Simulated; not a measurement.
# Run report: LaIn31Sb32 (charge +1), single-point calculation (part 3 of 3)

Continued. System: LaIn31Sb32 (defect cell, 64 atoms in the cell, total charge +1). Method: DFT PBE, scalar-relativistic, plane waves, PAW, spin-polarised; cutoff 420 eV, 1×1×1 k-mesh, Gaussian smearing of 0.05 eV, collinear spins. The structure derives from a Materials Project entry.

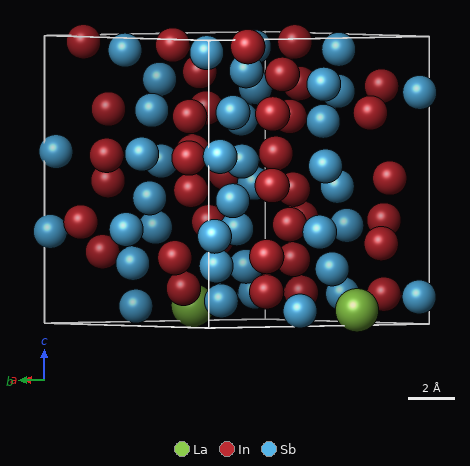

The input geometry (spheres-only view of the cell of the calculation, seen at an oblique angle). An atom can appear more than once, as a periodic image.

Log, continued:
```
  k-point 0 ↑: bands = ["-22.9717", "-19.1989", "-19.1918", "-19.1888", "-19.1843", "-19.1500", "-19.1473", "-19.1463", "-19.1397", "-19.1372", ... 328 levels left out ..., "0.6421", "0.6875", "0.7625", "1.3864", "1.4337", "1.5129", "1.5863", "1.6177", "1.6681", "1.7693", "1.8229", "1.9867", "2.0121", "2.7005", "2.8472", "3.4751", "3.4961", "3.6176", "3.6242", "3.8267", "3.8401", "4.0985", "4.1816", "4.3493", "4.5070", "4.6094", "4.6925", "4.7186", "4.7650",
      "4.7832", "4.8285", "4.9233", "5.0020", "5.0319", "5.1455", "5.2117", "5.2351", "5.3407", "5.3666", "5.6032", "5.6931", "5.7376", "5.9399", "5.9573", "6.0041", "6.0773", "6.0901", "6.1624", "6.1847", "6.3108", "6.3541", "6.4504", "6.5818", "6.8072", "6.8217", "6.8240", "6.8706", "6.8937", "6.9355", "6.9874", "7.0112", "7.0365", "7.0906", "7.1061", "7.2450", "7.2659", "7.4462", "7.6393", "7.7563",
      "7.8069", "7.9140", "7.9911", "8.0511", "8.0697", "8.1316", "8.1588", "8.1840", "8.2529", "8.2944", "8.2978", "8.3963", "8.4248", "8.4783", "8.5090", "8.5174", "8.5716", "8.6045", "8.6226", "8.6717", "8.7293", "8.7375", "8.8026", "8.8617", "8.8769", "8.9422", "8.9673", "8.9871", "9.0858", "9.1261", "9.2641", "9.3350", "9.3393", "9.3617", "9.4069", "9.4308", "9.5554", "9.5889", "9.7178", "9.7492",
      "10.0213", "10.2477", "10.2734", "10.3135", "10.3776", "10.4061", "10.4754", "10.5171", "10.5821", "10.6836", "10.7075", "10.7715", "10.7877", "10.8628", "11.0376", "11.1531", "11.2039", "11.2271", "11.3094", "11.3388", "11.3737", "11.4130", "11.4676", "11.5326", "11.6177", "11.6212", "11.6713", "11.6998", "11.7239", "11.7250", "11.7846", "11.8229", "11.8503", "11.8540", "11.9015", "12.0002", "12.0141", "12.0996", "12.1679", "12.1789",
      "12.1864", "12.2160", "12.2526", "12.3066", "12.3874", "12.3956", "12.4512", "12.5014", "12.5397", "12.6154", "12.6548", "12.6874", "12.7984", "12.8075", "12.8501", "12.8647", "12.9090", "12.9176", "12.9428", "12.9564", "13.0045", "13.1304", "13.1348", "13.1713", "13.2631", "13.2872", "13.3448", "13.3861", "13.4070", "13.4612", "13.4715", "13.4878", "13.5749", "13.5916", "13.6487", "13.7166", "13.7614", "13.7819", "13.7954", "13.8395",
      "13.8436", "13.9501", "13.9962", "14.1294", "14.1463", "14.1500", "14.1786", "14.2344", "14.2538", "14.3149", "14.3733"]
  k-point 0 ↓: bands = ["-22.9718", "-19.1989", "-19.1918", "-19.1888", "-19.1843", "-19.1501", "-19.1473", "-19.1463", "-19.1397", "-19.1372", ... 328 levels left out ..., "0.6420", "0.6875", "0.7625", "1.3864", "1.4337", "1.5129", "1.5863", "1.6177", "1.6681", "1.7693", "1.8229", "1.9867", "2.0121", "2.7005", "2.8472", "3.4751", "3.4961", "3.6176", "3.6241", "3.8267", "3.8401", "4.0985", "4.1815", "4.3492", "4.5069", "4.6093", "4.6925", "4.7185", "4.7650",
      "4.7831", "4.8285", "4.9233", "5.0020", "5.0319", "5.1455", "5.2116", "5.2350", "5.3407", "5.3666", "5.6032", "5.6931", "5.7375", "5.9398", "5.9573", "6.0041", "6.0772", "6.0900", "6.1624", "6.1847", "6.3108", "6.3541", "6.4504", "6.5818", "6.8072", "6.8216", "6.8240", "6.8706", "6.8937", "6.9354", "6.9873", "7.0112", "7.0365", "7.0906", "7.1061", "7.2450", "7.2659", "7.4462", "7.6393", "7.7562",
      "7.8068", "7.9139", "7.9911", "8.0511", "8.0697", "8.1316", "8.1588", "8.1840", "8.2528", "8.2944", "8.2978", "8.3963", "8.4247", "8.4783", "8.5089", "8.5174", "8.5716", "8.6045", "8.6226", "8.6716", "8.7292", "8.7375", "8.8026", "8.8616", "8.8769", "8.9421", "8.9672", "8.9871", "9.0858", "9.1261", "9.2641", "9.3350", "9.3393", "9.3617", "9.4069", "9.4307", "9.5554", "9.5889", "9.7177", "9.7491",
      "10.0213", "10.2477", "10.2734", "10.3134", "10.3776", "10.4060", "10.4754", "10.5171", "10.5821", "10.6836", "10.7075", "10.7715", "10.7877", "10.8627", "11.0376", "11.1531", "11.2038", "11.2271", "11.3094", "11.3388", "11.3737", "11.4130", "11.4676", "11.5326", "11.6177", "11.6211", "11.6713", "11.6998", "11.7239", "11.7250", "11.7846", "11.8229", "11.8502", "11.8540", "11.9015", "12.0001", "12.0141", "12.0996", "12.1679", "12.1788",
      "12.1864", "12.2160", "12.2526", "12.3065", "12.3873", "12.3956", "12.4511", "12.5014", "12.5397", "12.6154", "12.6548", "12.6873", "12.7983", "12.8075", "12.8500", "12.8647", "12.9090", "12.9176", "12.9428", "12.9563", "13.0045", "13.1304", "13.1348", "13.1713", "13.2631", "13.2872", "13.3448", "13.3861", "13.4070", "13.4611", "13.4714", "13.4878", "13.5749", "13.5915", "13.6487", "13.7166", "13.7614", "13.7819", "13.7954", "13.8395",
      "13.8435", "13.9501", "13.9962", "14.1294", "14.1463", "14.1500", "14.1786", "14.2344", "14.2538", "14.3148", "14.3732"]
--- Löwdin populations: 64 sites ---
  site symbol       q [e]    m [muB]
     0     La     10.8070    -0.0000
     1     In     13.0923    -0.0000
     2     In     13.0967    -0.0000
     3     In     13.0916    -0.0000
     4     In     13.1151    -0.0000
     5     In     13.0916    -0.0000
     6     In     13.0751    -0.0000
     7     In     13.0924    -0.0000
     8     In     13.0741    -0.0000
     9     In     13.0220    -0.0001
    10     In     13.0740    -0.0000
    11     In     13.0728    -0.0001
    12     In     13.0842    -0.0000
    13     In     13.0499    -0.0000
    14     In     13.1287    -0.0000
    15     In     13.0868    -0.0000
    16     In     13.0847    -0.0000
    17     In     13.0630    -0.0000
    18     In     13.1270    -0.0000
    19     In     13.0849    -0.0000
    20     In     13.0690    -0.0000
    21     In     13.1608    -0.0000
    22     In     13.1237    -0.0000
    23     In     13.0934    -0.0000
    24     In     13.0895    -0.0000
    25     In     13.0946     0.0000
    26     In     13.1255    -0.0000
    27     In     13.0855    -0.0000
    28     In     13.0428    -0.0000
    29     In     13.0656    -0.0000
    30     In     13.0490    -0.0000
    31     In     13.0659    -0.0000
    32     Sb     14.8754    -0.0000
    33     Sb     14.8095    -0.0001
    34     Sb     14.8416     0.0000
    35     Sb     14.7741     0.0000
    36     Sb     14.8686    -0.0000
    37     Sb     14.8376    -0.0001
    38     Sb     14.7903    -0.0000
    39     Sb     14.8714    -0.0001
    40     Sb     14.8355    -0.0000
    41     Sb     14.8488    -0.0000
    42     Sb     14.8277    -0.0000
    43     Sb     14.8334    -0.0000
    44     Sb     14.7802    -0.0002
    45     Sb     14.8504    -0.0000
    46     Sb     14.8545    -0.0000
    47     Sb     14.8329    -0.0001
    48     Sb     14.8102    -0.0000
    49     Sb     14.8531    -0.0000
    50     Sb     14.8161    -0.0000
    51     Sb     14.8509    -0.0001
    52     Sb     14.8235    -0.0000
    53     Sb     14.8562    -0.0000
    54     Sb     14.8466    -0.0000
    55     Sb     14.8456    -0.0001
    56     Sb     14.8650    -0.0000
    57     Sb     14.8569    -0.0000
    58     Sb     14.9372    -0.0000
    59     Sb     14.8209    -0.0000
    60     Sb     14.8609    -0.0000
    61     Sb     14.9391    -0.0001
    62     Sb     14.8542    -0.0000
    63     Sb     14.8562    -0.0000
  spilling = 0.001676 (of n_electrons = 893.000000)
--- Bader charges: 64 sites ---
  site symbol  charge [e]  shift [e]    m [muB]
     0     La      1.3650     0.0000     0.0000
     1     In      0.3440     0.0000     0.0000
     2     In      0.3151     0.0000     0.0000
     3     In      0.3455     0.0000     0.0000
     4     In      0.3063     0.0000     0.0000
     5     In      0.1790     0.0000     0.0000
     6     In      0.2621     0.0000     0.0000
     7     In      0.3018     0.0000     0.0000
     8     In      0.2888     0.0000     0.0000
     9     In      0.3060     0.0000    -0.0001
    10     In      0.2625     0.0000     0.0000
    11     In      0.2972     0.0000    -0.0001
    12     In      0.3553     0.0000     0.0000
    13     In      0.3050     0.0000     0.0000
    14     In      0.2872     0.0000     0.0000
    15     In      0.3148     0.0000     0.0000
    16     In      0.2814     0.0000     0.0000
    17     In      0.2892     0.0000     0.0000
    18     In      0.2862     0.0000     0.0000
    19     In      0.2834     0.0000     0.0000
    20     In      0.2820     0.0000     0.0000
    21     In      0.2817     0.0000     0.0000
    22     In      0.3052     0.0000     0.0000
    23     In      0.2776     0.0000     0.0000
    24     In      0.3315     0.0000     0.0000
    25     In      0.3146     0.0000     0.0000
    26     In      0.3052     0.0000     0.0000
    27     In      0.3322     0.0000     0.0000
    28     In      0.3285     0.0000     0.0000
    29     In      0.3311     0.0000     0.0000
    30     In      0.2988     0.0000     0.0000
    31     In      0.3320     0.0000     0.0000
    32     Sb     -0.3418     0.0000     0.0000
    33     Sb     -0.2926     0.0000    -0.0001
    34     Sb     -0.4198     0.0000     0.0000
    35     Sb     -0.2245     0.0000     0.0000
    36     Sb     -0.4362     0.0000    -0.0001
    37     Sb     -0.2419     0.0000    -0.0001
    38     Sb     -0.2352     0.0000    -0.0001
    39     Sb     -0.4456     0.0000    -0.0001
    40     Sb     -0.2928     0.0000     0.0000
    41     Sb     -0.2734     0.0000     0.0000
    42     Sb     -0.2765     0.0000     0.0000
    43     Sb     -0.2668     0.0000     0.0000
    44     Sb     -0.2011     0.0000    -0.0002
    45     Sb     -0.2768     0.0000     0.0000
    46     Sb     -0.2516     0.0000     0.0000
    47     Sb     -0.2659     0.0000    -0.0001
    48     Sb     -0.2390     0.0000     0.0000
    49     Sb     -0.3109     0.0000     0.0000
    50     Sb     -0.2171     0.0000     0.0000
    51     Sb     -0.2713     0.0000    -0.0001
    52     Sb     -0.3144     0.0000     0.0000
    53     Sb     -0.3141     0.0000     0.0000
    54     Sb     -0.2504     0.0000     0.0000
    55     Sb     -0.2609     0.0000    -0.0001
    56     Sb     -0.4252     0.0000     0.0000
    57     Sb     -0.3142     0.0000     0.0000
    58     Sb     -0.4763     0.0000     0.0000
    59     Sb     -0.2344     0.0000     0.0000
    60     Sb     -0.3207     0.0000     0.0000
    61     Sb     -0.4733     0.0000    -0.0001
    62     Sb     -0.2643     0.0000     0.0000
    63     Sb     -0.2675     0.0000     0.0000
  estimated error of the sums over rays = 6.3e-4 e
```

Key numbers:

- outcome: converged
- electrons treated: 893
- free energy: −387297.8926 eV
- Fermi energy: 9.760 eV
- gap on the k-point mesh: none (metallic)
- net moment of the cell: 0.00 μB
- integrated absolute moment: 0.00 μB
- largest force (length of the vector): 0.166 eV/Å
- hardware: 8 threads of Arm Neoverse V2, 24 GiB of memory available, shared host
- wall time: 6.5 min (CPU time 51 min)
- peak memory: 5 GiB

The program warns: starting moments were lost or changed. The cell is charged and computed with a neutralising background, so its energy and pressure depend on the cell and aren't those of a real crystal. The k-point mesh may be coarse for a cell of this size, so the results may not be converged.
